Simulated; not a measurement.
System: BiPO4, space group P2_1/m, close to Cmcm, 12 atoms in the cell.

```
Bi P O
1.0
     4.71744    0.00000    0.00000
     0.00000    7.16707    0.00000
    -0.44416    0.00000    4.70068
Bi P O
2 2 8
Direct
  0.13366 0.75000 0.13618
  0.86634 0.25000 0.86382
  0.65435 0.75000 0.65834
  0.34565 0.25000 0.34166
  0.33445 0.75000 0.69081
  0.66555 0.25000 0.30919
  0.31299 0.25000 0.66111
  0.19261 0.08206 0.18850
  0.80739 0.58206 0.81150
  0.80739 0.91794 0.81150
  0.68701 0.75000 0.33889
  0.19261 0.41794 0.18850
```

Computed with an electronic-structure code: LDA, all-electron LAPW, no spin polarisation, no spin-orbit coupling, 6×4×6 k mesh, Fermi-Dirac smearing of 0.05 eV.

What will the band structure and density of states look like? The path is Γ–Y–H–C–E–M1–A–X.

The bands leave a gap. The gap along this path is 3.73 eV and indirect, from the valence-band top at A to the conduction-band bottom at Y; the smallest direct gap is 4.04 eV, at Y. At X the lowest conduction band lies only 0.01 eV higher. Two bands meet at the valence-band top at A: it is doubly degenerate (spin aside). The top valence band spans 0.8 eV and the lowest conduction band 1.2 eV. The direct gaps are 4.04 eV at Y, 5.63 eV at Γ and 5.00 eV at E.

Spin-orbit coupling is left out, which matters for Bi. The cell comes from a database of computed structures, and whether it is the stable form of this composition wasn't checked. In reduced coordinates of the cell that was run, Y is (0, 0, 0.5), H is (−0.457, 0, 0.543), C is (−0.5, 0, 0.5), E is (−0.5, 0.5, 0.5), M1 is (−0.543, 0.5, 0.457), A is (−0.5, 0.5, 0) and X is (−0.5, 0, 0).

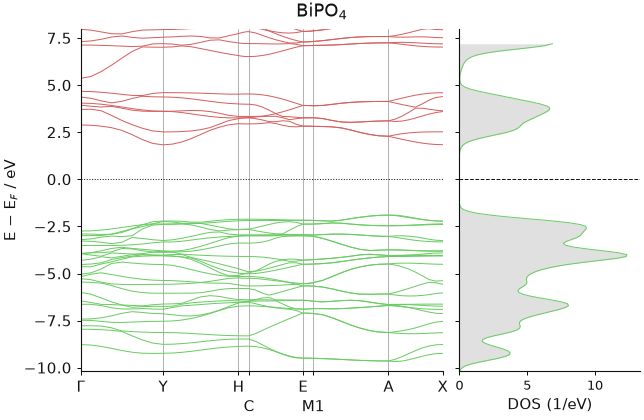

Band structure and density of states. Energies are counted from the Fermi level. The path runs straight from each named point to the next. The DOS curve is built from the levels of the k mesh with Gaussians 0.55 eV wide, which also blur the band edges; ripples of that width can come from the mesh.

Timing: the LDA band structure behind this (12 atoms in its input) needed 8.1 min of wall time on 8 threads of Intel Xeon at 2.5 GHz (Skylake/Cascade Lake), with a peak memory of 4 GiB. Launch command: `dft run input.yaml --threads 8 --pin off --max-ram 24576MiB --backend cpu --events-out ev --progress --plain --runs-dir out`. The host was shared, so the time is rough. The program was a development build.
